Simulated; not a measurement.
A series of calculations on YAu

Part 1: One mode

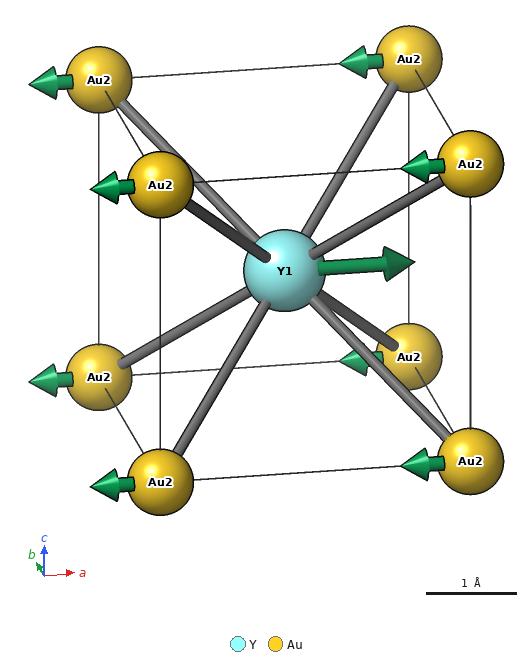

One vibrational mode of crystalline YAu at 0.98 times its rest volume at the zone centre. Displacements are drawn as green arrows; their common scale and sign are arbitrary. A ball-and-stick model of the cell of the calculation, seen from a free direction.

Level of theory: DFT PBEsol, scalar-relativistic, plane waves, PAW.

Input
```yaml
crystal:
  lattice:
    - [3.5265471586, 0.0, 0.0]
    - [0.0, 3.5265471586, 0.0]
    - [0.0, 0.0, 3.5265471586]
  atoms:
    - { symbol: "Y", position: [0.5, 0.5, 0.5] }
    - { symbol: Au, position: [0.0, 0.0, 0.0] }
basis:
  ecutwfc: 420
kpoints:
  mp_grid: { grid: [12, 12, 12] }
hamiltonian:
  xc: pbesol
scf:
  occupations: { method: fermi_dirac, width: 0.15 }
output:
  eigenvalues: true
phonons:
  method: dfpt
  eigenvectors: true
```

Command:
```bash
dft run input.yaml --threads 1 --pin off --max-ram 3072MiB --backend cpu --events-out ev --progress --plain --runs-dir out
```

The frequencies depend somewhat on the k-mesh and the smearing.

Describe the mode and give its frequency.

Answer. This is the T₁u mode (triply degenerate; one member of the set is drawn) at 113 cm⁻¹, the only optical level, infrared-active by symmetry. The Y sublattice moves against the Au sublattice, along a; the kinetic energy is shared as Y 69 %, Au 31 %. In this calculation the crystal has no gap, so free carriers would screen its infrared response.

Part 2: One mode

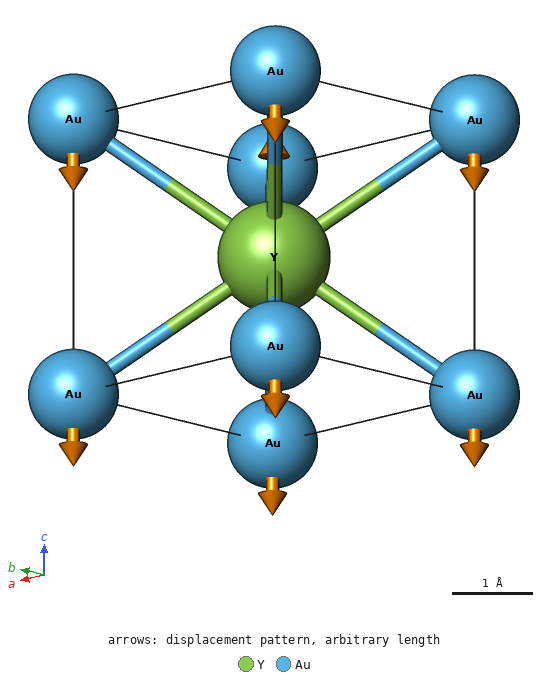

One vibrational mode of crystalline YAu at 1.02 times its rest volume at the zone centre. The orange arrows are the displacements of the atoms (eigenvector over the root of the mass), of arbitrary overall length and sign. The picture is a ball-and-stick view of the cell of the calculation, seen from a free direction.

All numbers below come from DFT PBEsol, scalar-relativistic, plane waves, PAW.

Input
```yaml
crystal:
  lattice:
    - [3.5738890112, 0.0, 0.0]
    - [0.0, 3.5738890112, 0.0]
    - [0.0, 0.0, 3.5738890112]
  atoms:
    - { symbol: "Y", position: [0.5, 0.5, 0.5] }
    - { symbol: Au, position: [0.0, 0.0, 0.0] }
basis:
  ecutwfc: 420
kpoints:
  mp_grid: { grid: [12, 12, 12] }
hamiltonian:
  xc: pbesol
scf:
  occupations: { method: fermi_dirac, width: 0.15 }
output:
  eigenvalues: true
phonons:
  method: dfpt
  eigenvectors: true
```

Launched with:
```bash
dft run input.yaml --threads 1 --pin off --max-ram 3072MiB --backend cpu --events-out ev --progress --plain --runs-dir out
```

The frequencies depend somewhat on the k-mesh and the smearing.

### What mode is this, and where does it lie in the spectrum?

This is the T₁u mode (triply degenerate; one member of the set is drawn) at 99 cm⁻¹, the only optical level, infrared-active by symmetry. The Y sublattice moves against the Au sublattice, along c; the kinetic energy is shared as Y 69 %, Au 31 %. In this calculation the crystal has no gap, so free carriers would screen its infrared response.

Part 3: Softest mode

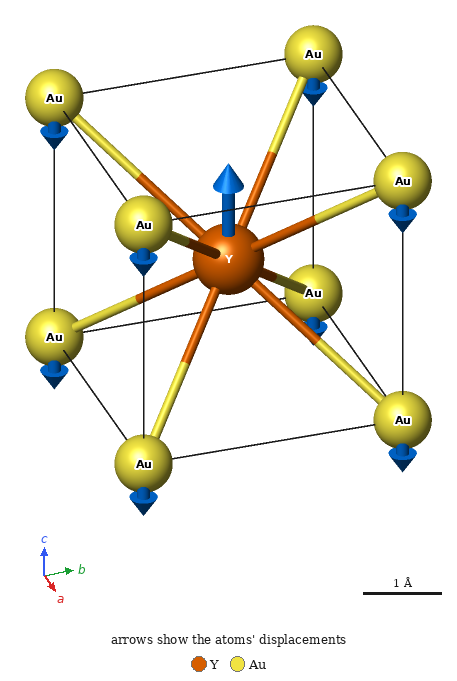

The lowest optical mode of crystalline YAu, space group Pm-3m (No. 221), at the zone centre. The blue arrows give the relative displacements of the atoms. A ball-and-stick model of the cell of the calculation, seen from a free direction.

Method: DFT PBEsol, scalar-relativistic, plane waves, PAW.

Input
```yaml
crystal:
  lattice:
    - [3.5503759028, 0.0, 0.0]
    - [0.0, 3.5503759028, 0.0]
    - [0.0, 0.0, 3.5503759028]
  atoms:
    - { symbol: "Y", position: [0.5, 0.5, 0.5] }
    - { symbol: Au, position: [0.0, 0.0, 0.0] }
basis:
  ecutwfc: 420
kpoints:
  mp_grid: { grid: [12, 12, 12] }
hamiltonian:
  xc: pbesol
scf:
  occupations: { method: fermi_dirac, width: 0.15 }
output:
  eigenvalues: true
phonons:
  method: dfpt
  eigenvectors: true
```

Run as
```bash
dft run input.yaml --threads 1 --pin off --max-ram 3072MiB --backend cpu --events-out ev --progress --plain --runs-dir out
```

The frequencies depend somewhat on the k-mesh and the smearing.

> Is this crystal at a minimum with respect to the drawn distortion?

Yes: this softest mode has a real frequency, and so have all others here. That speaks for this wave vector alone: the rest of the zone isn't judged here. This is the T₁u mode (triply degenerate; one member of the set is drawn) at 13.1 meV, the only optical level, infrared-active by symmetry. The Y sublattice moves against the Au sublattice, along c; the kinetic energy is shared as Y 69 %, Au 31 %. In this calculation the crystal has no gap, so free carriers would screen its infrared response.

Part 4: Softest mode

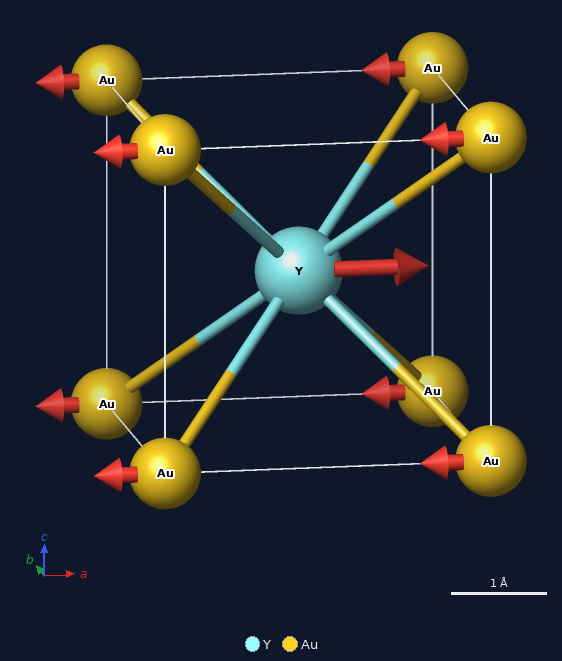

The lowest optical mode of solid YAu relaxed at 6 GPa, space group Pm-3m (No. 221), at the zone centre. The red arrows are the displacements of the atoms (eigenvector over the root of the mass), of arbitrary overall length and sign. Style: ball-and-stick. Shown: the cell of the calculation, slightly off an axis.

Level of theory: DFT PBEsol, scalar-relativistic, plane waves, PAW. Set-up: plane-wave cutoff 420 eV; k-point mesh 12 × 12 × 12; occupations fermi dirac; smearing width 0.15 eV; target pressure 6 GPa; no spin polarisation.

The frequencies depend somewhat on the k-mesh and the smearing.

Is this crystal at a minimum with respect to the drawn distortion?

Yes: this softest mode has a real frequency, and so have all others here. That speaks for this wave vector alone: the rest of the zone isn't judged here. This is the T₁u mode (triply degenerate; one member of the set is drawn) at 125 cm⁻¹, the only optical level, infrared-active by symmetry. The Y sublattice moves against the Au sublattice, along a; the kinetic energy is shared as Y 69 %, Au 31 %. In this calculation the crystal has no gap, so free carriers would screen its infrared response.

Timing: 4 timed runs behind this (PBEsol phonon) needed 31 to 34 s of wall time each, on one thread of Arm Neoverse V2. The hosts were shared, so the times are rough. The program was a development build.
